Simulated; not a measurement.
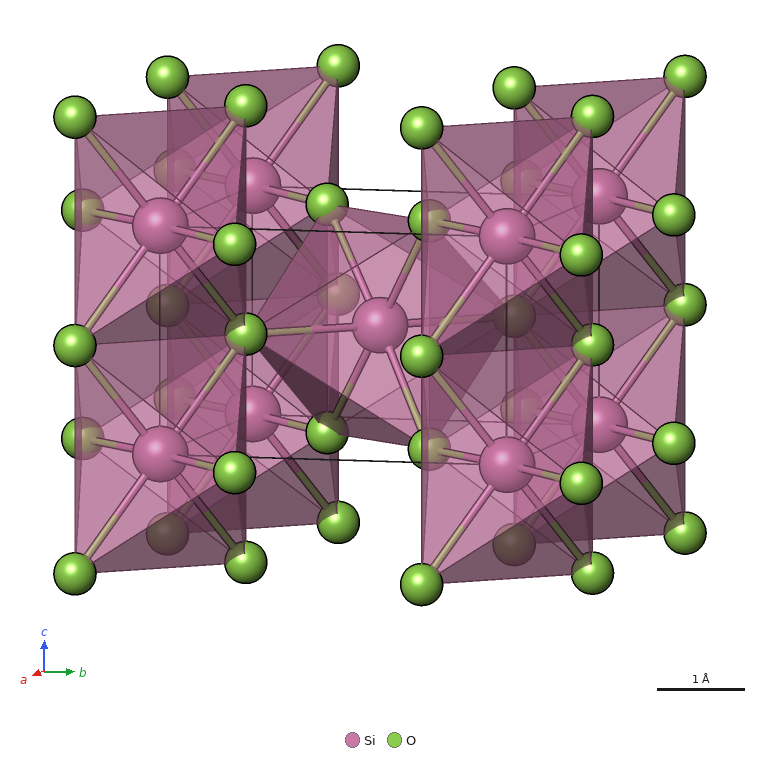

*The input geometry (polyhedral view of the cell of the calculation, seen slightly off an axis; polyhedra are completed across the faces of the cell).*

# Geometry relaxation, with input and output: SiO$_{2}$ (part 1 of 2)

- system: SiO$_{2}$ (P1, 6 atoms in the cell)
- method: DFT LDA, scalar-relativistic, plane waves, PAW, no spin polarisation

The structure derives from a Materials Project entry. It belongs to a series of runs on one base structure; here: atom 5 moved 0.06 A; relaxed back.

Log
```
Engine: dft, aarch64-unknown-linux-gnu
Pseudopotentials: kind: paw
Pseudopotential: Si, paw, valence charge 4, recommended cutoff 420 eV (normal), Si.paw
Pseudopotential: O, paw, valence charge 6, recommended cutoff 420 eV (normal), O.paw
Functional definition: SPW92
  exchange = slater_x
  correlation = pw_c
Crystal: 6 atoms, lattice volume = 45.943 Å³
Basis set: ecut = 420 eV, 913 PW (Γ)
Bands: 22, of which v1, the nominal top of the filled ones, is band 16 counted from 1 (15 counted from 0)
Symmetry: 1 space group operations
Space group: P1 (ITA 1), of the structure as read, at distance tolerance 3.6e-5 Å
k-points: 148 of 288 (time reversal used)
Non-local potential: Si, projectors of the file, l = 0: 2, l = 1: 2, l = 2: 2
Non-local potential: O, projectors of the file, l = 0: 2, l = 1: 2, l = 2: 1
PAW form: soft (Blöchl's): semilocal exchange-correlation on the pseudo side does not see the compensation charge
PAW frozen core: Si, regenerated for the run's functional, and the local potential with it (the file was generated under x = pbe(κ = 0.804, μ = 0.2195149727645171), c = pbe(β = 0.06672455060314922))
PAW frozen core: O, regenerated for the run's functional, and the local potential with it (the file was generated under x = pbe(κ = 0.804, μ = 0.2195149727645171), c = pbe(β = 0.06672455060314922))
PAW one-centre angular grid: Si, 110 points (default); XC on 64 Gauss nodes
PAW one-centre angular grid: O, 110 points (default); XC on 64 Gauss nodes
Initial density: superposition of atomic densities (neutral atoms: chi_scale 0, normalization atom), corrected by the library's trained network
Initial wavefunctions: pseudopotential atomic-orbital guess
Functional: x = slater, c = lda
SCF iter   1: F=—  HF=-3445.423070 eV  |F-HF|=—  |Δ(HF+E_count)|=         —  Δρ=1.48e-2  dr2=7.93e-2  ethr=1.77e-3  ⟨swp⟩=6.1  Hψ=18129  notcnv=0  defer=1
preconditioner: auto → none  [insulator: Δε(μ)=5.671 eV  Ē_g=18.651 eV  σ=0.050 eV  W_gap=1.00  n_scr=10 (ndim 8)  ℏωp=31.0 eV  f_vac=0.000  D(μ)=0.00/eV (n_scr^D=0)  ε∞_Penn≈3.8]
SCF iter   2: F=—  HF=-3445.399771 eV  |F-HF|=—  |Δ(HF+E_count)|=   2.33e-2  Δρ=5.76e-3  dr2=5.67e-3  ethr=2.48e-4  ⟨swp⟩=2.5  Hψ=6972  notcnv=0  defer=250
SCF iter   3: F=—  HF=-3445.397620 eV  |F-HF|=—  |Δ(HF+E_count)|=   2.15e-3  Δρ=1.90e-3  dr2=5.18e-4  ethr=1.77e-5  ⟨swp⟩=2.0  Hψ=5094  notcnv=0  defer=250
SCF iter   4: F=—  HF=-3445.397406 eV  |F-HF|=—  |Δ(HF+E_count)|=   2.13e-4  Δρ=1.62e-4  dr2=4.29e-6  ethr=1.62e-6  ⟨swp⟩=1.0  Hψ=3006  notcnv=0  defer=250
SCF iter   5: F=—  HF=-3445.397406 eV  |F-HF|=—  |Δ(HF+E_count)|=   5.29e-8  Δρ=3.31e-5  dr2=3.24e-7  ethr=1.34e-8  ⟨swp⟩=2.0  Hψ=5222  notcnv=0  defer=250
SCF iter   6: F=-3445.397406 eV  HF=-3445.397406 eV  |F-HF|=6.76e-8  |Δ(HF+E_count)|=   6.63e-8  Δρ=1.69e-5  dr2=8.11e-8  ethr=3.13e-10  ⟨swp⟩=13.6  Hψ=25515  notcnv=0
SCF 1 converged in 6 iterations: F = -3445.397406 eV  dr2 = 8.11e-8
  greatest PAW one-centre occupation: 0.856 electrons in one spin orbital (limit 2), on the O atom at site 4 (counted from 0), in its partial waves of l = 0
relax step   1: F+E_penalty+E_count = -3445.39740619 eV  Δ(F+E_penalty+E_count) = +0.000e0 eV  max|allowed force component| = 6.885e-1 eV/Å  Δτ_max = 0.0000 Å  P = +0.264 GPa  Ω = 45.943 Å³  (6 SCF iters, dr2 threshold 1.00e-7 eV, accepted)
Crystal: 6 atoms, lattice volume = 45.961 Å³
Initial density: handed on by an earlier stage of this run
Initial wavefunctions: those handed on with the density
iter 1 solved again at ethr=6.67e-6 eV; its pass at ethr=3.10e-3 eV (dr2=2.13e-3 eV) is discarded
SCF iter   1: F=—  HF=-3445.416013 eV  |F-HF|=—  |Δ(HF+E_count)|=         —  Δρ=2.94e-3  dr2=2.23e-3  ethr=6.67e-6  ⟨swp⟩=2.8  Hψ=17509  notcnv=0
preconditioner: auto → none  [insulator: Δε(μ)=5.808 eV  Ē_g=18.750 eV  σ=0.050 eV  W_gap=1.00  n_scr=10 (ndim 8)  ℏωp=31.0 eV  f_vac=0.000  D(μ)=0.00/eV (n_scr^D=0)  ε∞_Penn≈3.7]
SCF iter   2: F=—  HF=-3445.415195 eV  |F-HF|=—  |Δ(HF+E_count)|=   8.18e-4  Δρ=1.19e-3  dr2=1.62e-4  ethr=6.67e-6  ⟨swp⟩=2.0  Hψ=4976  notcnv=0
SCF iter   3: F=—  HF=-3445.415173 eV  |F-HF|=—  |Δ(HF+E_count)|=   2.14e-5  Δρ=4.63e-4  dr2=3.12e-5  ethr=5.06e-7  ⟨swp⟩=2.3  Hψ=5048  notcnv=0
SCF iter   4: F=—  HF=-3445.415170 eV  |F-HF|=—  |Δ(HF+E_count)|=   3.62e-6  Δρ=1.95e-4  dr2=6.67e-6  ethr=9.75e-8  ⟨swp⟩=2.1  Hψ=5043  notcnv=0
SCF iter   5: F=-3445.415168 eV  HF=-3445.415169 eV  |F-HF|=3.84e-8  |Δ(HF+E_count)|=   1.28e-6  Δρ=4.32e-5  dr2=1.83e-7  ethr=1.87e-9  ⟨swp⟩=8.5  Hψ=25034  notcnv=0
SCF 2 converged in 5 iterations: F = -3445.415168 eV  dr2 = 1.83e-7
  greatest PAW one-centre occupation: 0.856 electrons in one spin orbital (limit 2), on the O atom at site 5 (counted from 0), in its partial waves of l = 0
relax step   2: F+E_penalty+E_count = -3445.41516848 eV  Δ(F+E_penalty+E_count) = -1.776e-2 eV  max|allowed force component| = 4.408e-1 eV/Å  Δτ_max = 0.0218 Å  P = +0.020 GPa  Ω = 45.961 Å³  energy of the carried Pulay correction = -1.633e-4 eV  (5 SCF iters, dr2 threshold 6.00e-7 eV, accepted)
Crystal: 6 atoms, lattice volume = 45.944 Å³
iter 1 solved again at ethr=1.06e-5 eV; its pass at ethr=3.10e-3 eV (dr2=3.40e-3 eV) is discarded
SCF iter   1: F=—  HF=-3445.425405 eV  |F-HF|=—  |Δ(HF+E_count)|=         —  Δρ=3.83e-3  dr2=3.68e-3  ethr=1.06e-5  ⟨swp⟩=2.6  Hψ=18032  notcnv=0
preconditioner: auto → none  [insulator: Δε(μ)=5.811 eV  Ē_g=18.759 eV  σ=0.050 eV  W_gap=1.00  n_scr=10 (ndim 8)  ℏωp=31.0 eV  f_vac=0.000  D(μ)=0.00/eV (n_scr^D=0)  ε∞_Penn≈3.7]
SCF iter   2: F=—  HF=-3445.424025 eV  |F-HF|=—  |Δ(HF+E_count)|=   1.38e-3  Δρ=1.61e-3  dr2=3.92e-4  ethr=1.06e-5  ⟨swp⟩=2.3  Hψ=5039  notcnv=0
SCF iter   3: F=—  HF=-3445.423933 eV  |F-HF|=—  |Δ(HF+E_count)|=   9.18e-5  Δρ=4.91e-4  dr2=5.02e-5  ethr=1.22e-6  ⟨swp⟩=2.3  Hψ=5086  notcnv=0
SCF iter   4: F=—  HF=-3445.423923 eV  |F-HF|=—  |Δ(HF+E_count)|=   9.79e-6  Δρ=2.10e-4  dr2=8.91e-6  ethr=1.57e-7  ⟨swp⟩=2.0  Hψ=5154  notcnv=0
SCF iter   5: F=-3445.423921 eV  HF=-3445.423921 eV  |F-HF|=2.53e-7  |Δ(HF+E_count)|=   1.93e-6  Δρ=5.30e-5  dr2=4.81e-7  ethr=1.87e-9  ⟨swp⟩=8.8  Hψ=25540  notcnv=0
SCF 3 converged in 5 iterations: F = -3445.423921 eV  dr2 = 4.81e-7
relax step   3: F+E_penalty+E_count = -3445.42392096 eV  Δ(F+E_penalty+E_count) = -8.752e-3 eV  max|allowed force component| = 5.606e-3 eV/Å  Δτ_max = 0.0278 Å  P = +0.001 GPa  Ω = 45.944 Å³  energy of the carried Pulay correction = -8.797e-6 eV  (5 SCF iters, dr2 threshold 6.00e-7 eV, accepted)
Crystal: 6 atoms, lattice volume = 45.941 Å³
iter 1 solved again at ethr=1.28e-8 eV; its pass at ethr=3.10e-3 eV (dr2=4.11e-6 eV) is discarded
SCF iter   1: F=—  HF=-3445.423967 eV  |F-HF|=—  |Δ(HF+E_count)|=         —  Δρ=1.29e-4  dr2=4.49e-6  ethr=1.28e-8  ⟨swp⟩=2.6  Hψ=17576  notcnv=0
preconditioner: auto → none  [insulator: Δε(μ)=5.810 eV  Ē_g=18.759 eV  σ=0.050 eV  W_gap=1.00  n_scr=10 (ndim 8)  ℏωp=31.0 eV  f_vac=0.000  D(μ)=0.00/eV (n_scr^D=0)  ε∞_Penn≈3.7]
SCF iter   2: F=—  HF=-3445.423965 eV  |F-HF|=—  |Δ(HF+E_count)|=   1.34e-6  Δρ=5.77e-5  dr2=5.35e-7  ethr=1.28e-8  ⟨swp⟩=2.0  Hψ=4862  notcnv=0
SCF iter   3: F=—  HF=-3445.423965 eV  |F-HF|=—  |Δ(HF+E_count)|=   1.05e-7  Δρ=2.77e-5  dr2=9.59e-8  ethr=1.67e-9  ⟨swp⟩=2.2  Hψ=4878  notcnv=0
SCF iter   4: F=-3445.423965 eV  HF=-3445.423965 eV  |F-HF|=1.76e-8  |Δ(HF+E_count)|=   8.27e-9  Δρ=7.93e-6  dr2=2.00e-8  ethr=1.77e-10  ⟨swp⟩=8.1  Hψ=19101  notcnv=0
SCF 4 converged in 4 iterations: F = -3445.423965 eV  dr2 = 2.00e-8
  greatest PAW one-centre occupation: 0.856 electrons in one spin orbital (limit 2), on the O atom at site 3 (counted from 0), in its partial waves of l = 0
relax step   4: F+E_penalty+E_count = -3445.42396532 eV  Δ(F+E_penalty+E_count) = -4.435e-5 eV  max|allowed force component| = 9.688e-4 eV/Å  Δτ_max = 0.0005 Å  P = +0.015 GPa  Ω = 45.941 Å³  energy of the carried Pulay correction = +2.225e-5 eV  (4 SCF iters, dr2 threshold 5.67e-8 eV, accepted)
Initial wavefunctions: pseudopotential atomic-orbital guess (no wavefunctions were taken with the density)
iter 1 solved again at ethr=1.42e-7 eV; its pass at ethr=3.10e-3 eV (dr2=4.54e-5 eV) is discarded
SCF iter   1: F=—  HF=-3445.423965 eV  |F-HF|=—  |Δ(HF+E_count)|=         —  Δρ=7.94e-6  dr2=2.01e-8  ethr=1.42e-7  ⟨swp⟩=3.0  Hψ=26770  notcnv=0
eigensolver tolerance schedule: the retry pair's looser diagonalisation over-reported the residual by 2260.97 of it (diagonalisation noise at 0.12 of the residual, at the tolerance the schedule requests for it); recorded, not acted on — ethr = c·dr2/N_el stays at c = 1.0e-1
SCF iter   2: F=—  HF=-3445.423965 eV  |F-HF|=—  |Δ(HF+E_count)|=   2.47e-7  Δρ=5.00e-6  dr2=8.14e-9  ethr=6.27e-11  ⟨swp⟩=2.5  Hψ=5849  notcnv=0
SCF iter   3: F=-3445.423965 eV  HF=-3445.423965 eV  |F-HF|=4.14e-11  |Δ(HF+E_count)|=   2.18e-9  Δρ=1.48e-6  dr2=1.71e-10  ethr=1.00e-12  ⟨swp⟩=7.0  Hψ=20771  notcnv=0
SCF 5 converged in 3 iterations: F = -3445.423965 eV  dr2 = 1.71e-10
relax step   5: F+E_penalty+E_count = -3445.42396533 eV  Δ(F+E_penalty+E_count) = -1.243e-8 eV  max|allowed force component| = 9.220e-4 eV/Å  Δτ_max = 0.0000 Å  P = +0.017 GPa  Ω = 45.941 Å³  stress off target by 6.55e-2 GPa  SCF on the basis re-selected at this cell (its energy is not comparable with the rows above)  (3 SCF iters)
```

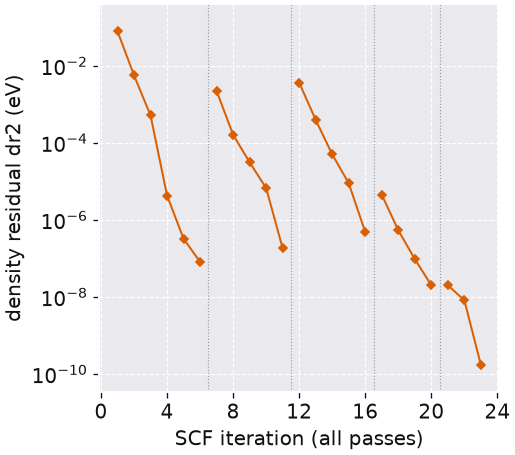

*Convergence of the self-consistent field: density residual dr2 against the SCF iteration. The dotted lines part the SCF passes of the relaxation: geometry steps, rejected trials and re-solves on a re-selected basis.*

The 5 passes take 3 to 6 iterations each, 23 in all.

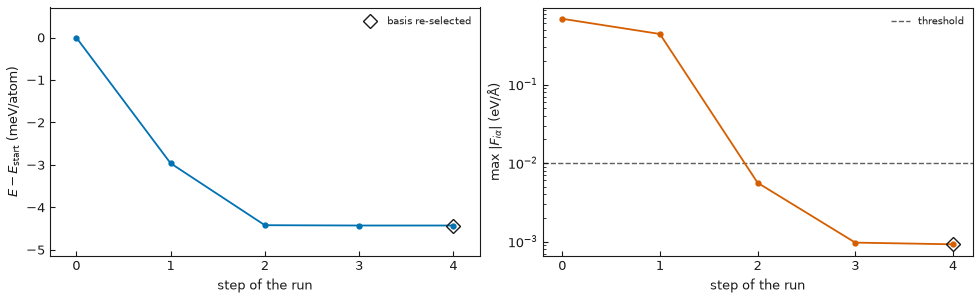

*Progress of the relaxation, step by step (the first geometry is step 0 here and step 1 in the log).*

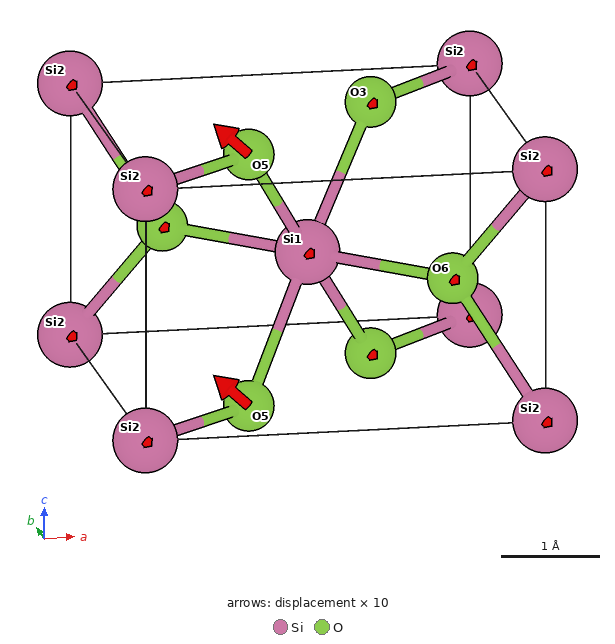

*The starting structure with the displacements as red arrows, magnified 10 times (ball-and-stick view of the cell of the calculation, seen slightly off an axis).*

O5 moves most: 0.050 Å. Largest moves by element: O 0.050 Å, Si 0.010 Å. The cell stays as it was. Among the contacts that change: Si1–O5 1.725 → 1.754 Å. Among the angles that change: Si1–O5–Si2 128.6° → 130.6°. The space group (tolerance 0.01 Å) goes from P1 (No. 1) to P4_2/mnm (No. 136). After 3 geometry steps the energy has fallen by 4.4 meV per atom. The largest force component goes from 0.69 to 0.00092 eV/Å. Pressure: 0.26 GPa at the start and 0.02 GPa at the end. A last SCF at the same geometry on a re-selected plane-wave basis shifts the energy by next to nothing (0.0 meV per atom). (Atoms are counted from 1 in the order of the input.)

The LDA cell relaxation behind this (6 atoms in its input) took 92 s of wall time on one thread of Arm Neoverse V2, with a peak memory of 0.42 GiB. Launch command: `dft run input.yaml --threads 1 --pin off --max-ram 2560MiB --backend cpu --events-out ev --progress --plain --runs-dir out`. The host was shared with other jobs. The program was a development build.
